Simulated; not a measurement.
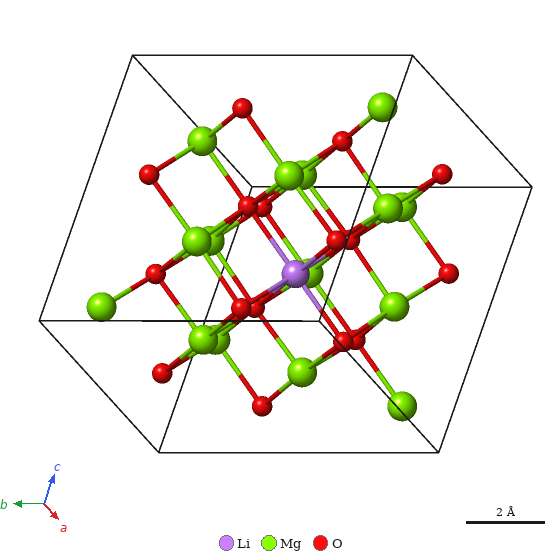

Ball-and-stick representation of a periodic structure, projected from a general direction. The supercell is outlined; an atom on or near a face, edge or corner is repeated at each equivalent position. The host is MgO, in a cell of 32 sites, and the cell is neutral.

Where does the cell differ from the host, and how?

Answer. Lithium on a magnesium site (a substitutional impurity). It is bonded to six O in an octahedral arrangement at about 2.2 Å.

Setup: DFT PBEsol, scalar-relativistic, plane waves, PAW; wavefunction cutoff 420 eV, k-point mesh 2×2×2, Gaussian smearing of 0.02 eV, collinear spins.

Does the calculation give a net moment?

Answer. Yes, 1.0 μB in the cell.

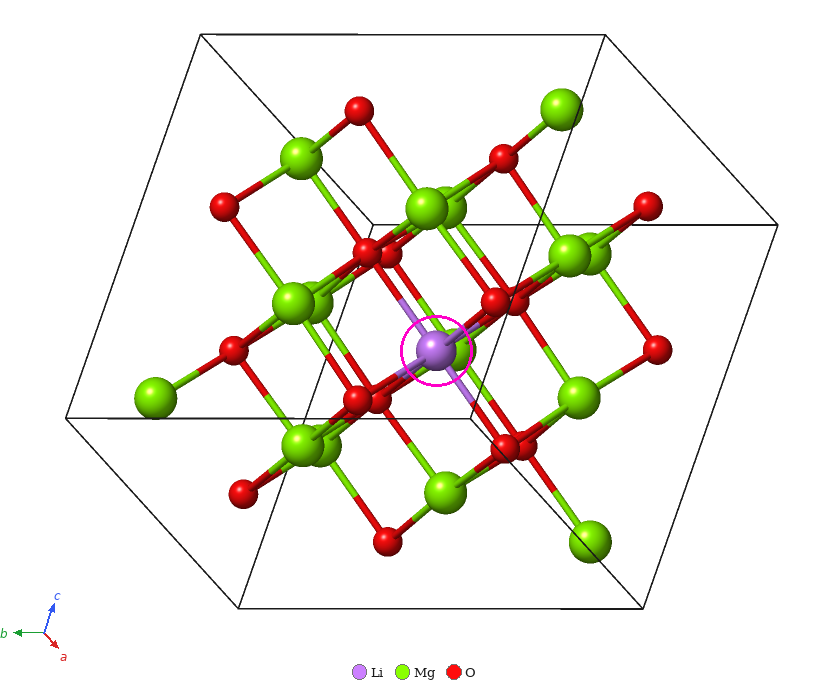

The same cell with a ring at the defect's site.

The atoms were relaxed in the host's cell with DFT PBEsol, scalar-relativistic, plane waves, PAW.

The PBEsol relaxation behind this (32 atoms in its input) took 14 s of wall time on 8 threads of Arm Neoverse V1, with a peak memory of 1.1 GiB. The machine was shared, and the program was a development build.
